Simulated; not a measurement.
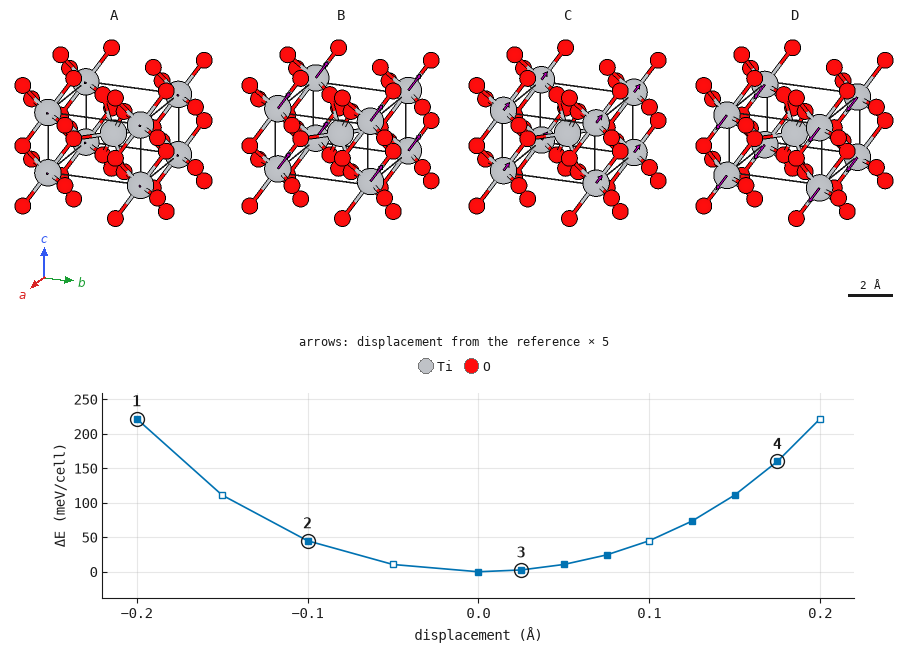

Energy scan for solid TiO2 (P4_2/mnm), in which a Ti atom (one in each cell of 6 atoms) is moved towards the nearest copy of atom 4 (O) at 1.958 Å, all else fixed. The frames are shuffled; the numbered points of the plot belong to them. Hollow markers are points alike by symmetry, not computed again. The picture is a ball-and-stick view of the cell of the calculation, seen from a free direction. Purple arrows: displacements from the reference.

Computed with an electronic-structure code, DFT PBE, scalar-relativistic, plane waves, PAW. Set-up: plane-wave cutoff 420 eV; k-point mesh 6 × 6 × 10; occupations gaussian; smearing width 0.05 eV; no spin polarisation. Energies (free energies at the smearing named) are counted from the relaxed crystal.

Which frame belongs to which numbered point?

Answer. Point 1 is frame B (the displacement −0.20 Å, 221.9 meV/cell); 2 is frame C (the displacement −0.10 Å, 44.9 meV/cell); 3 is frame A (the displacement 0.025 Å, 2.6 meV/cell); 4 is frame D (the displacement 0.175 Å, 160.0 meV/cell). The lowest computed point lies at the displacement 0.00 Å (0.0 meV/cell). The end points stand at 221.9 meV/cell (−0.20 Å) and 221.9 meV/cell (0.20 Å). A fit over the points gives a curvature at zero of about 8.4 eV/Å². The well is symmetric. At the highest point the shortest interatomic distance is 1.76 Å, against 1.96 Å in the reference. The distortion takes the space group from P4_2/mnm to Cm.

Time and hardware: 9 of the runs behind this (PBE single point; inputs of 6 atoms) took 8 to 33 s of wall time each (median 31 s), on one thread of AMD EPYC 7R43 (Zen 3). Launch command: `dft run input.yaml --threads 1 --pin off --max-ram 2560MiB --backend cpu --events-out ev --progress --plain --runs-dir out`. The hosts were shared, and the program was a development build.
